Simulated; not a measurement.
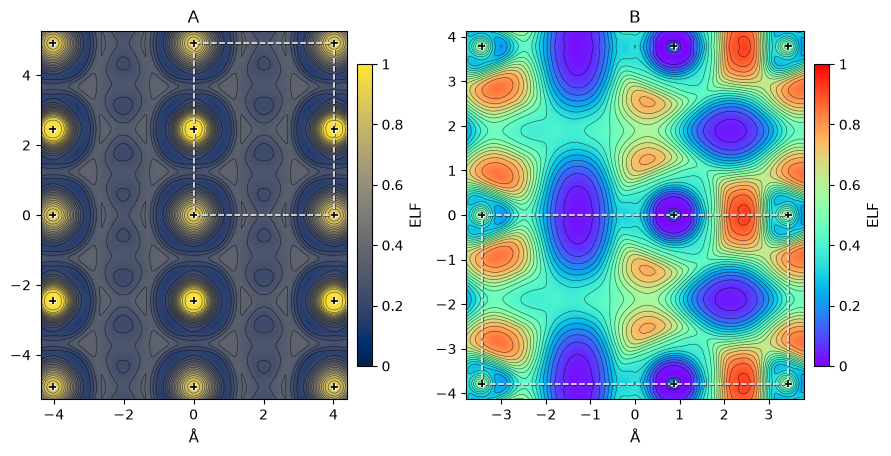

The ELF of 2 systems, each on a plane through atoms (crosses mark nuclei in the plane).

Computed with DFT PBEsol, scalar-relativistic, plane waves, PAW.

System 1: Fe$_{3}$Co, the (101) plane of the conventional cell. Space group P4/mmm; a cell that goes back to a database of computed crystals (as listed there, or changed since), not necessarily the ambient phase; computed pressure about −10 GPa in this cell; spin-polarised.

```
CELL_PARAMETERS angstrom
4.02358 0.00000 0.00000
0.00000 4.02358 0.00000
0.00000 0.00000 2.82771
ATOMIC_POSITIONS crystal
Fe 0.50000 0.50000 0.00000
Fe 0.50000 0.00000 0.50000
Fe 0.00000 0.50000 0.50000
Co 0.00000 0.00000 0.00000
```

System 2: SiGe, the (11̄0) plane of the conventional cell. Space group P6₃mc; a cell that goes back to a database of computed crystals (as listed there, or changed since), not necessarily the ambient phase; not relaxed (largest force 0.7 eV/Å).

```
CELL_PARAMETERS angstrom
3.78236 0.00000 0.00000
-1.89118 3.27562 0.00000
0.00000 0.00000 6.87397
ATOMIC_POSITIONS crystal
Si 0.66667 0.33333 0.87461
Si 0.33333 0.66667 0.37461
Ge 0.66667 0.33333 0.50039
Ge 0.33333 0.66667 0.00039
```

Which map belongs to which system?

Answer. Panel A is system 1, Fe$_{3}$Co: the plane holds Fe and Co. Fe–Co (2.46 Å): the ELF is about 0.25 at the midpoint: no shared electron pair shows on this line. Panel B is system 2, SiGe: the plane holds Si and Ge. Si–Ge (2.57 Å): the ELF peaks at about 0.90 in the valence shell of Si, 0.9 Å from its nucleus, and is about 0.90 at the midpoint.

Timing: of two timed runs behind this (PBEsol single point; inputs of 4 atoms), the shorter took 18 s of wall time and the longer 88 s, on one thread of Intel Xeon Platinum 8488C (Sapphire Rapids) or Intel Xeon at 2.7 GHz. Launch command: `dft run input.yaml --threads 1 --pin off --max-ram 2560MiB --backend cpu --events-out ev --progress --plain --runs-dir out`. The hosts were shared, and the program was a development build.
